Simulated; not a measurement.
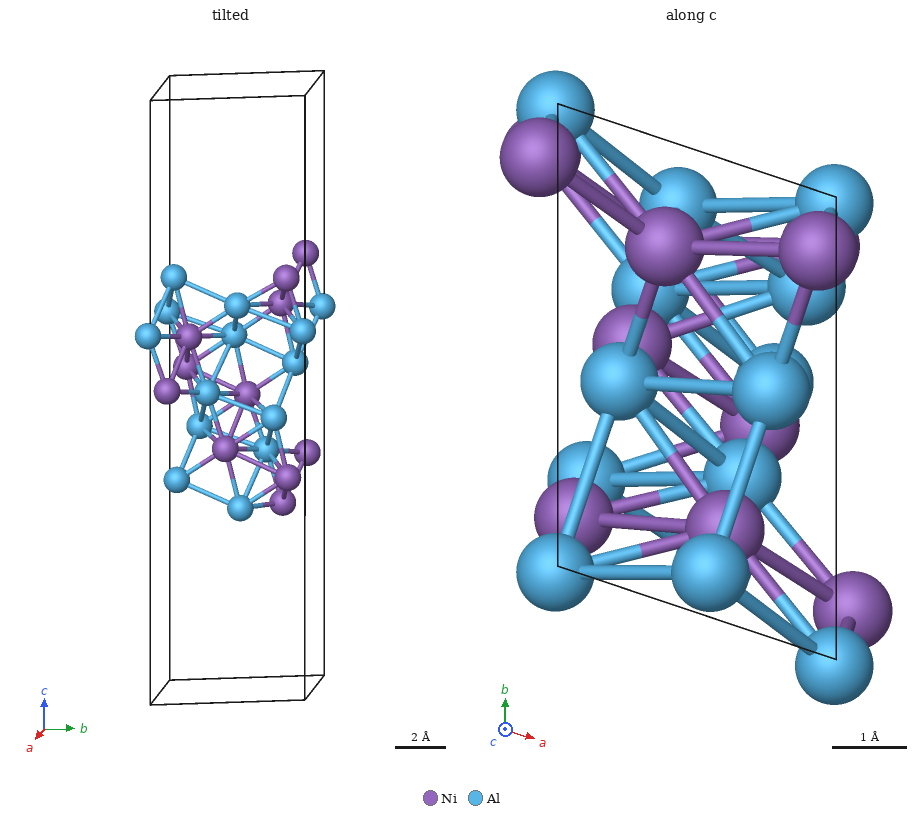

We look at a ball-and-stick model of the crystal slightly off an axis and along the c axis. The wireframe shows the simulation cell. A few atoms beyond the faces are included.

- The stoichiometry is Al$_{11}$Ni$_{8}$.
- Cell content: 11 Al, 8 Ni, that is 1 formula unit.

The initial geometry was a structure based on an entry of the Materials Project, from which, or from its relaxed cell, a slab was cut. The atoms were relaxed in a fixed cell with DFT PBEsol, scalar-relativistic, plane waves, PAW.

Timing: the PBEsol relaxation behind this (19 atoms in its input) took 24 min of wall time on 2 threads of AMD EPYC (Zen 3), with a peak memory of 1.8 GiB. The host was shared, and the program was a development build.
